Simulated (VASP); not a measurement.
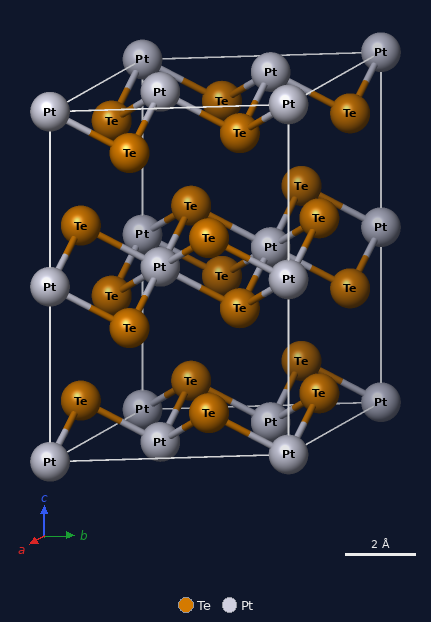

Figure 1. The structure as given in the input (ball-and-stick view of the cell of the calculation, seen slightly off an axis). Near neighbours in the crystal (not all of them lie inside the picture): Te has 3 Pt at 2.66 Å; Pt has 6 Te at 2.66 Å.

Core levels calculation of PtTe2 (part 1 of 3)

System: PtTe2 (18 atoms in the cell).
Method: Kohn-Sham DFT of a periodic cell, PBEsol, VASP PAW PBE potentials, minimal, no spin polarisation (VASP 6.6.1).

The structure derives from an entry of the Crystallography Open Database.

INCAR
```
PREC = Accurate
ENCUT = 500
EDIFF = 1E-6
ISMEAR = 1
SIGMA = 0.1
LREAL = False
LASPH = True
NELM = 100
ALGO = Fast
ISIF = 2
LWAVE = False
LCHARG = False
GGA = PS
ICORELEVEL = 1
KPAR = 4
```

KPOINTS
```
regular mesh
0
Gamma
  5 5 3
```

POSCAR
```
Te2Pt
1.0
    6.0150000000      3.4727618690      0.0000000000
   -6.0150000000      3.4727618690      0.0000000000
    0.0000000000      0.0000000000     10.4020000000
Te Pt
12 6
Direct
    0.3333333333      0.3333333334      0.1250000000
    0.3333333333      0.3333333334      0.6250000000
    0.6666666667      0.0000000000      0.1250000000
    0.6666666667      0.0000000000      0.6250000000
    0.0000000000      0.6666666667      0.1250000000
    0.0000000000      0.6666666667      0.6250000000
    0.3333333333      1.0000000000      0.3750000000
    0.3333333333      1.0000000000      0.8750000000
    0.6666666667      0.6666666666      0.3750000000
    0.6666666667      0.6666666666      0.8750000000
    0.0000000000      0.3333333333      0.3750000000
    0.0000000000      0.3333333333      0.8750000000
    0.0000000000      0.0000000000      0.0000000000
    0.0000000000      0.0000000000      0.5000000000
    0.3333333333      0.6666666667      0.0000000000
    0.3333333333      0.6666666667      0.5000000000
    0.6666666667      0.3333333333      0.0000000000
    0.6666666667      0.3333333333      0.5000000000
```

Machine: 4 threads of Intel Xeon (Granite Rapids), 64 GiB of memory available, shared host.

Launched with:
```bash
cat potpaw_PBE.64/Te/POTCAR potpaw_PBE.64/Pt/POTCAR > POTCAR
mpirun -np 4 vasp_std > vasp.out
```

OSZICAR
```
N       E                     dE             d eps       ncg     rms          rms(c)
DAV:   1     0.740542583551E+03    0.74054E+03   -0.54590E+04  1896   0.141E+03
DAV:   2    -0.362040900892E+02   -0.77675E+03   -0.74902E+03  2209   0.251E+02
DAV:   3    -0.924525574359E+02   -0.56248E+02   -0.54593E+02  2208   0.640E+01
DAV:   4    -0.941308580184E+02   -0.16783E+01   -0.16577E+01  2248   0.116E+01
DAV:   5    -0.941818528213E+02   -0.50995E-01   -0.50935E-01  2207   0.207E+00    0.354E+01
RMM:   6    -0.920998177864E+02    0.20820E+01   -0.14606E+01  1897   0.114E+01    0.217E+01
RMM:   7    -0.915280447222E+02    0.57177E+00   -0.33627E+00  1902   0.553E+00    0.875E+00
RMM:   8    -0.912760345505E+02    0.25201E+00   -0.71931E-01  1969   0.303E+00    0.822E-01
RMM:   9    -0.912828933935E+02   -0.68588E-02   -0.16975E-01  2077   0.103E+00    0.632E-01
RMM:  10    -0.912821534349E+02    0.73996E-03   -0.42963E-02  2014   0.701E-01    0.326E-01
RMM:  11    -0.912812899189E+02    0.86352E-03   -0.79502E-03  2181   0.230E-01    0.978E-02
RMM:  12    -0.912813842036E+02   -0.94285E-04   -0.23084E-03  2255   0.128E-01    0.621E-02
RMM:  13    -0.912814282794E+02   -0.44076E-04   -0.42443E-04  2431   0.461E-02    0.749E-02
RMM:  14    -0.912813984566E+02    0.29823E-04   -0.59114E-05  2160   0.246E-02    0.636E-02
RMM:  15    -0.912813914644E+02    0.69923E-05   -0.24591E-05  2122   0.155E-02    0.441E-02
RMM:  16    -0.912813888142E+02    0.26502E-05   -0.52161E-06  1753   0.703E-03    0.404E-02
RMM:  17    -0.912813882236E+02    0.59059E-06   -0.12373E-06  1214   0.292E-03
   1 F= -.91281388E+02 E0= -.91282106E+02  d E =0.215247E-02
```

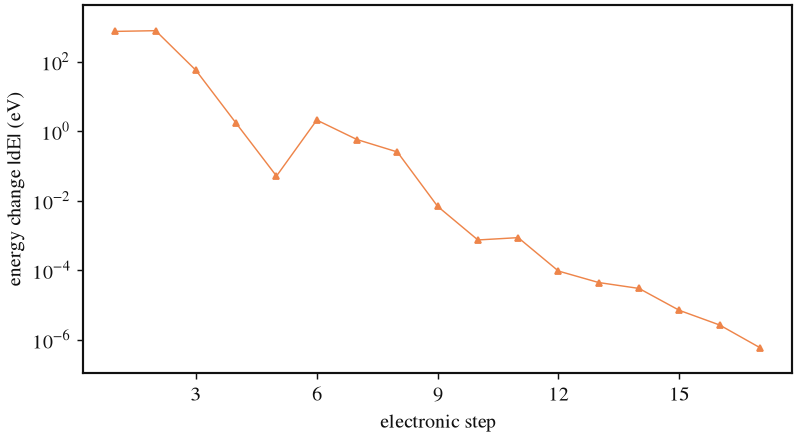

Figure 2. Convergence of the self-consistent field: energy change |dE| against the electronic step. It takes 17 electronic steps. The density is held fixed in the first few steps, and dE rises again when its update begins.

Parts of OUTCAR
```
PREC = Accurate
   ENCUT = 500
   EDIFF = 1E-6
   ISMEAR = 1
   LREAL = False
   LASPH = True
   NELM = 100
   ISIF = 2
   GGA = PS

 ion  position               nearest neighbor table
   1  0.333  0.333  0.125-  15 2.66  13 2.66  17 2.66  12 3.48  11 3.48  10 3.48   9 3.48   8 3.48
                             7 3.48
   2  0.333  0.333  0.625-  16 2.66  14 2.66  18 2.66  12 3.48  11 3.48  10 3.48   9 3.48   8 3.48
                             7 3.48
   3  0.667  0.000  0.125-  13 2.66  17 2.66  15 2.66  12 3.48  11 3.48  10 3.48   9 3.48   8 3.48
                             7 3.48
   4  0.667  0.000  0.625-  14 2.66  18 2.66  16 2.66  12 3.48  11 3.48  10 3.48   9 3.48   8 3.48
                             7 3.48
   5  0.000  0.667  0.125-  13 2.66  15 2.66  17 2.66  10 3.48   9 3.48   8 3.48   7 3.48  12 3.48
                            11 3.48
   6  0.000  0.667  0.625-  14 2.66  16 2.66  18 2.66  10 3.48   9 3.48   8 3.48   7 3.48  12 3.48
                            11 3.48
   7  0.333  0.000  0.375-  14 2.66  16 2.66  18 2.66   6 3.48   5 3.48   2 3.48   1 3.48   4 3.48
                             3 3.48
   8  0.333  0.000  0.875-  13 2.66  15 2.66  17 2.66   6 3.48   5 3.48   2 3.48   1 3.48   4 3.48
                             3 3.48
   9  0.667  0.667  0.375-  18 2.66  14 2.66  16 2.66   6 3.48   5 3.48   2 3.48   1 3.48   4 3.48
                             3 3.48
  10  0.667  0.667  0.875-  17 2.66  13 2.66  15 2.66   6 3.48   5 3.48   2 3.48   1 3.48   4 3.48
                             3 3.48
  11  0.000  0.333  0.375-  14 2.66  18 2.66  16 2.66   2 3.48   1 3.48   4 3.48   3 3.48   6 3.48
                             5 3.48
  12  0.000  0.333  0.875-  13 2.66  17 2.66  15 2.66   2 3.48   1 3.48   4 3.48   3 3.48   6 3.48
                             5 3.48
  13  0.000  0.000  0.000-   3 2.66   5 2.66   8 2.66  12 2.66  10 2.66   1 2.66
  14  0.000  0.000  0.500-   4 2.66   6 2.66   7 2.66  11 2.66   9 2.66   2 2.66
  15  0.333  0.667  0.000-   5 2.66   8 2.66   1 2.66   3 2.66  12 2.66  10 2.66
  16  0.333  0.667  0.500-   6 2.66   7 2.66   2 2.66   4 2.66  11 2.66   9 2.66
  17  0.667  0.333  0.000-   3 2.66  12 2.66  10 2.66   5 2.66   8 2.66   1 2.66
  18  0.667  0.333  0.500-   4 2.66  11 2.66   9 2.66   6 2.66   7 2.66   2 2.66

  LATTYP: Found a hexagonal cell.
 ALAT       =     6.9455237383
 C/A-ratio  =     1.4976552370

  Lattice vectors:

 A1 = (   6.0150000000,   3.4727618690,   0.0000000000)
 A2 = (  -6.0150000000,   3.4727618690,   0.0000000000)
 A3 = (   0.0000000000,   0.0000000000,  10.4020000000)

Analysis of symmetry for initial positions (statically):
=====================================================================
 Subroutine PRICEL returns following result:

  LATTYP: Found a hexagonal cell.
 ALAT       =     4.0099999994
 C/A-ratio  =     1.2970074815

  Lattice vectors:

 A1 = (  -2.0049999992,  -3.4727618690,   0.0000000000)
 A2 = (   4.0099999996,   0.0000000000,   0.0000000000)
 A3 = (   0.0000000000,   0.0000000000,   5.2010000000)

   6 primitive cells build up your supercell.

 Routine SETGRP: Setting up the symmetry group for a
 hexagonal supercell.

 Subroutine GETGRP returns: Found 12 space group operations
 (whereof 12 operations were pure point group operations)
 out of a pool of 24 trial point group operations.

The static configuration has the point symmetry D_3d.

Analysis of symmetry for dynamics (positions and initial velocities):
=====================================================================
 Subroutine PRICEL returns following result:

  LATTYP: Found a hexagonal cell.
 ALAT       =     4.0099999994
 C/A-ratio  =     1.2970074815

  Lattice vectors:

 A1 = (  -2.0049999992,  -3.4727618690,   0.0000000000)
 A2 = (   4.0099999996,   0.0000000000,   0.0000000000)
 A3 = (   0.0000000000,   0.0000000000,   5.2010000000)

   6 primitive cells build up your supercell.

 Routine SETGRP: Setting up the symmetry group for a
 hexagonal supercell.

 Subroutine GETGRP returns: Found 12 space group operations
 (whereof 12 operations were pure point group operations)
 out of a pool of 24 trial point group operations.

The dynamic configuration has the point symmetry D_3d.

 Subroutine INISYM returns: Found 12 space group operations
 (whereof 12 operations are pure point group operations),
 and found     6 'primitive' translations

----------------------------------------------------------------------------------------

                                     Primitive cell

  volume of cell :      72.4280

  direct lattice vectors                    reciprocal lattice vectors
    -2.004999999 -3.472761869  0.000000000     0.000000000 -0.287955246  0.000000000
     4.010000000  0.000000000  0.000000000     0.249376559 -0.143977623  0.000000000
     0.000000000  0.000000000  5.201000000     0.000000000  0.000000000  0.192270717

  length of vectors
     4.009999999  4.010000000  5.201000000     0.287955246  0.287955246  0.192270717

  position of ions in fractional coordinates (direct lattice)
     0.333333333  0.666666667  0.250000000
     0.666666667  0.333333333  0.750000000
     0.000000000  1.000000000  0.000000000

  ion indices of the primitive-cell ions
   primitive index   ion index
                 1           1
                 2          11
                 3          15

----------------------------------------------------------------------------------------

 KPOINTS: regular mesh

Automatic generation of k-mesh.
 Grid dimensions read from file:
 generate k-points for:    5    5    3

 Generating k-lattice:

  Cartesian coordinates                     Fractional coordinates (reciprocal lattice)
     0.016625104  0.028795525  0.000000000     0.200000000  0.000000000  0.000000000
    -0.016625104  0.028795525  0.000000000     0.000000000  0.200000000  0.000000000
     0.000000000  0.000000000  0.032045120     0.000000000  0.000000000  0.333333333

  Length of vectors
     0.033250208  0.033250208  0.032045120

  Shift w.r.t. Gamma in fractional coordinates (k-lattice)
     0.000000000  0.000000000  0.000000000

 Subroutine IBZKPT returns following result:
 ===========================================

 Found     12 irreducible k-points:

 Following reciprocal coordinates:
            Coordinates               Weight
  0.000000  0.000000  0.000000      1.000000
  0.200000 -0.000000  0.000000      6.000000
  0.400000  0.000000  0.000000      6.000000
  0.200000  0.200000  0.000000      6.000000
  0.400000  0.200000  0.000000      6.000000
  0.000000  0.000000  0.333333      2.000000
  0.200000 -0.000000  0.333333     12.000000
  0.400000  0.000000  0.333333     12.000000
  0.200000  0.200000  0.333333      6.000000
 -0.200000  0.400000  0.333333      6.000000
  0.400000  0.200000  0.333333      6.000000
 -0.200000 -0.400000  0.333333      6.000000
   k-points           NKPTS =     12   k-points in BZ     NKDIM =     12   number of bands    NBANDS=     79
   number of dos      NEDOS =    301   number of ions     NIONS =     18
   total plane-waves  NPLWV = 233280
   dimension x,y,z NGX =    54 NGY =   54 NGZ =   80
   dimension x,y,z NGXF=   108 NGYF=  108 NGZF=  160
   ions per type =              12   6
   NGX,Y,Z   is equivalent  to a cutoff of  12.93, 12.93, 12.79 a.u.
   NGXF,Y,Z  is equivalent  to a cutoff of  25.85, 25.85, 25.57 a.u.
 SYSTEM =  unknown system
   PREC   = accura    normal or accurate (medium, high low for compatibility)
   ISTART =      0    job   : 0-new  1-cont  2-samecut
   ICHARG =      2    charge: 1-file 2-atom 10-const
   ISPIN  =      1    spin polarized calculation?
   LNONCOLLINEAR =      F non collinear calculations
   LSORBIT =      F    spin-orbit coupling
   LASPH  =      T    aspherical Exc in radial PAW
   ENCUT  =  500.0 eV  36.75 Ry    6.06 a.u.  12.66 12.66 18.97*2*pi/ulx,y,z
   NELM   =    100;   NELMIN=  2; NELMDL= -5     # of ELM steps
   EDIFF  = 0.1E-05   stopping-criterion for ELM
   LREAL  =      F    real-space projection
   EDIFFG = 0.1E-04   stopping-criterion for IOM
   NSW    =      0    number of steps for IOM
   IBRION =     -1    ionic relax: 0-MD 1-quasi-New 2-CG
   NFREE  =      0    steps in history (QN), initial steepest desc. (CG)
   ISIF   =      2    stress and relaxation
   ISYM   =      2    0-nonsym 1-usesym 2-fastsym
   POTIM  = 0.5000    time-step for ionic-motion
   TEBEG  =    0.0;   TEEND  =   0.0 temperature during run
   PSTRESS=    0.0 pullay stress
   NELECT =     132.0000    total number of electrons
   NUPDOWN=      -1.0000    fix difference up-down
   EMIN   =  10.00;   EMAX   =-10.00  energy-range for DOS
   EFERMI =   0.00;   METHOD = LEGACY
   ISMEAR =     1;   SIGMA  =   0.10  broadening in eV -4-tet -1-fermi 0-gaus
   EFERMI_NEDOS =   21; number of points for ismear=-14 and -15
   IALGO  =     68    algorithm
   IMIX   =      4    mixing-type and parameters
     AMIX     =   0.40;   BMIX     =  1.00
     AMIX_MAG =   1.60;   BMIX_MAG =  1.00
  volume/ion in A,a.u.               =      24.14       162.92
  Fermi-wavevector in a.u.,A,eV,Ry     =   1.100475  2.079597 16.477281  1.211046
  Thomas-Fermi vector in A             =   2.236887
   LORBIT       =      0    0 simple, 1 ext, 2 COOP (PROOUT), +10 PAW based schemes
   GGA     = PS    functional components
   LHFCALC =     F    Hartree Fock is set to
   AEXX    =    0.0000 exact exchange contribution
   IVDW    =     0    specifies the selected vdW correction
   LEPSILON=     F    determine dielectric tensor
   LRPA    =     F    only Hartree local field effects (RPA)
 non-spin polarized calculation
 RMM-DIIS sequential band-by-band and
 Methfessel and Paxton  Order N= 1 SIGMA  =   0.10
  energy-cutoff  :      500.00
  volume of cell :      434.57
 maximum number of plane-waves:     11058
 NGX is ok and might be reduce to    54
   NGX = 25   NGY = 25   NGZ = 37

 number of electron     131.9999975 magnetization

 Free energy of the ion-electron system (eV)
  ---------------------------------------------------
  ext. energy  EPLUGINS =         0.00000000
  ---------------------------------------------------
  free energy    TOTEN  =       -91.28138822 eV

  energy without entropy =      -91.28354069  energy(sigma->0) =      -91.28210571

 the core state eigenenergies are
   1-  1s -31608.0171  2s  -4835.5609  2p  -4338.9604  3s   -951.7766  3p   -790.4346
       3d   -546.6826  4s   -151.2852  4p   -101.3257  4d    -28.6523
   2-  1s -31608.0171  2s  -4835.5609  2p  -4338.9604  3s   -951.7766  3p   -790.4346
       3d   -546.6826  4s   -151.2852  4p   -101.3257  4d    -28.6523
   3-  1s -31608.0171  2s  -4835.5609  2p  -4338.9604  3s   -951.7766  3p   -790.4346
       3d   -546.6826  4s   -151.2852  4p   -101.3257  4d    -28.6523
   4-  1s -31608.0171  2s  -4835.5609  2p  -4338.9604  3s   -951.7766  3p   -790.4346
       3d   -546.6826  4s   -151.2852  4p   -101.3257  4d    -28.6523
   5-  1s -31608.0171  2s  -4835.5609  2p  -4338.9604  3s   -951.7766  3p   -790.4346
       3d   -546.6826  4s   -151.2852  4p   -101.3257  4d    -28.6523
   6-  1s -31608.0171  2s  -4835.5609  2p  -4338.9604  3s   -951.7766  3p   -790.4346
       3d   -546.6826  4s   -151.2852  4p   -101.3257  4d    -28.6523
   7-  1s -31608.0171  2s  -4835.5609  2p  -4338.9604  3s   -951.7766  3p   -790.4346
       3d   -546.6826  4s   -151.2852  4p   -101.3257  4d    -28.6523
   8-  1s -31608.0171  2s  -4835.5609  2p  -4338.9604  3s   -951.7766  3p   -790.4346
       3d   -546.6826  4s   -151.2852  4p   -101.3257  4d    -28.6523
   9-  1s -31608.0171  2s  -4835.5609  2p  -4338.9604  3s   -951.7766  3p   -790.4346
       3d   -546.6826  4s   -151.2852  4p   -101.3257  4d    -28.6523
  10-  1s -31608.0171  2s  -4835.5609  2p  -4338.9604  3s   -951.7766  3p   -790.4346
       3d   -546.6826  4s   -151.2852  4p   -101.3257  4d    -28.6523
  11-  1s -31608.0171  2s  -4835.5609  2p  -4338.9604  3s   -951.7766  3p   -790.4346
       3d   -546.6826  4s   -151.2852  4p   -101.3257  4d    -28.6523
  12-  1s -31608.0171  2s  -4835.5609  2p  -4338.9604  3s   -951.7766  3p   -790.4346
       3d   -546.6826  4s   -151.2852  4p   -101.3257  4d    -28.6523
  13-  1s -78390.2741  2s -13759.9531  2p -11920.2207  3s  -3223.8269  3p  -2688.3276
       3d  -2108.6995  4s   -684.1567  4p   -508.6033  4d   -295.6806  4f    -59.0961
       5s    -90.6177  5p    -44.7475
  14-  1s -78390.2741  2s -13759.9531  2p -11920.2207  3s  -3223.8269  3p  -2688.3276
       3d  -2108.6995  4s   -684.1567  4p   -508.6033  4d   -295.6806  4f    -59.0961
       5s    -90.6177  5p    -44.7475
  15-  1s -78390.2741  2s -13759.9531  2p -11920.2207  3s  -3223.8269  3p  -2688.3276
       3d  -2108.6995  4s   -684.1567  4p   -508.6033  4d   -295.6806  4f    -59.0961
       5s    -90.6177  5p    -44.7475
  16-  1s -78390.2741  2s -13759.9531  2p -11920.2207  3s  -3223.8269  3p  -2688.3276
       3d  -2108.6995  4s   -684.1567  4p   -508.6033  4d   -295.6806  4f    -59.0961
       5s    -90.6177  5p    -44.7475
  17-  1s -78390.2741  2s -13759.9531  2p -11920.2207  3s  -3223.8269  3p  -2688.3276
       3d  -2108.6995  4s   -684.1567  4p   -508.6033  4d   -295.6806  4f    -59.0961
       5s    -90.6177  5p    -44.7475
  18-  1s -78390.2741  2s -13759.9531  2p -11920.2207  3s  -3223.8269  3p  -2688.3276
       3d  -2108.6995  4s   -684.1567  4p   -508.6033  4d   -295.6806  4f    -59.0961
       5s    -90.6177  5p    -44.7475

 E-fermi :   8.8467     XC(G=0): -10.7138     alpha+bet :-13.3577

 val. band max:        8.8013398802   @ k =   0.4000   0.2000   0.3333
 cond. band min:       8.8565946370   @ k =  -0.2000  -0.4000   0.3333
 fundamental gap:      0.0552547568
 Fermi energy:         8.8467074439

 k-point     1 :       0.0000    0.0000    0.0000
  band No.  band energies     occupation
      1      -5.5335      2.00000
      2      -4.8309      2.00000
      3      -3.6056      2.00000
      4      -3.1783      2.00000
      5      -3.1783      2.00000
      6      -3.1783      2.00000
      7      -3.1783      2.00000
      8      -3.1012      2.00000
      9      -3.1012      2.00000
     10      -3.1012      2.00000
     11      -3.1012      2.00000
     12      -1.9597      2.00000
     13       1.8206      2.00000
     14       1.8206      2.00000
     15       1.8781      2.00000
     16       2.4632      2.00000
     17       2.4632      2.00000
     18       2.4632      2.00000
     19       2.4632      2.00000
     20       2.4759      2.00000
     21       2.4759      2.00000
     22       2.6953      2.00000
     23       2.6953      2.00000
     24       2.7719      2.00000
     25       2.7719      2.00000
     26       3.0353      2.00000
     27       3.0353      2.00000
     28       3.0353      2.00000
     29       3.0353      2.00000
     30       4.0143      2.00000
     31       4.2236      2.00000
     32       4.2236      2.00000
     33       4.2236      2.00000
     34       4.2236      2.00000
     35       4.5563      2.00000
     36       4.5563      2.00000
     37       4.5563      2.00000
     38       4.5563      2.00000
     39       4.6679      2.00000
     40       4.6679      2.00000
     41       4.7602      2.00000
     42       4.7602      2.00000
     43       4.7939      2.00000
     44       4.7939      2.00000
     45       4.9246      2.00000
     46       4.9246      2.00000
     47       5.0890      2.00000
     48       5.0890      2.00000
     49       5.9935      2.00000
     50       5.9935      2.00000
     51       5.9935      2.00000
     52       5.9935      2.00000
```

Time and hardware: the VASP run behind this (18 atoms in its input) needed 3.3 min on 4 MPI ranks of Intel Xeon 6975P-C (Granite Rapids). The machine was shared with other jobs, which can slow a run.
